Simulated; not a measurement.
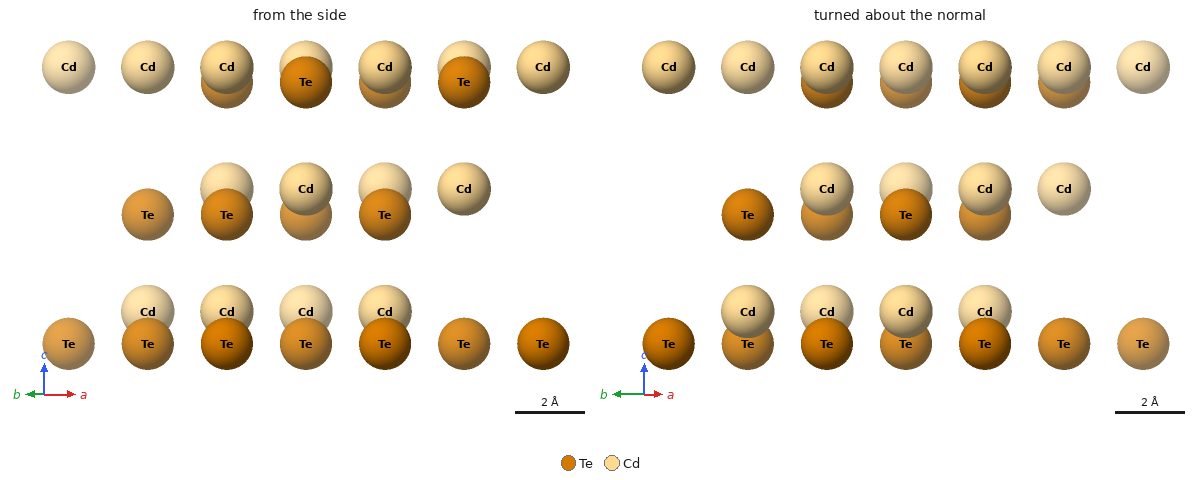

A spheres-only picture of a periodic slab, seen from the side and turned about the normal. The surface normal points up in side views; the vacuum is left out. 2×2 cells are drawn in the plane, with atoms at the edges repeated.

The cell holds 3 Cd, 3 Te. The slab was cut from bulk CdTe (F-43m).

Q: How far apart are the outermost atoms along the normal?

A: About 8 Å from the lowest to the highest atom.

Q: Name the surface by its Miller indices.

A: (1 1 1).

Results below were computed with an electronic-structure code, DFT r2SCAN, scalar-relativistic, plane waves, PAW; the settings were a cutoff energy of 500 eV, k-point mesh 6×6×1, Gaussian smearing of 0.05 eV, no spin polarisation.

Q: Estimate the work function for the two faces.

A: 2.36 eV at the top and 6.12 eV at the bottom.

The structure was taken from a structure based on an entry of the Crystallography Open Database, from which, or from its relaxed cell, a slab was cut. The atoms were relaxed in a fixed cell with DFT r2SCAN, scalar-relativistic, plane waves, PAW, but for three held in place.

Some atoms or directions were held in place while the rest relaxed, and force components of up to 0.8 eV/Å remain.

Run time: the r2SCAN relaxation behind this (6 atoms in its input) took 85 s of wall time on 4 threads of AMD EPYC 7R43 (Zen 3), with a peak memory of 1.9 GiB. The command was `dft run input.yaml --threads 4 --pin off --max-ram 10240MiB --backend cpu --events-out ev --progress --plain --runs-dir out`. The host was shared, and the program was a development build.
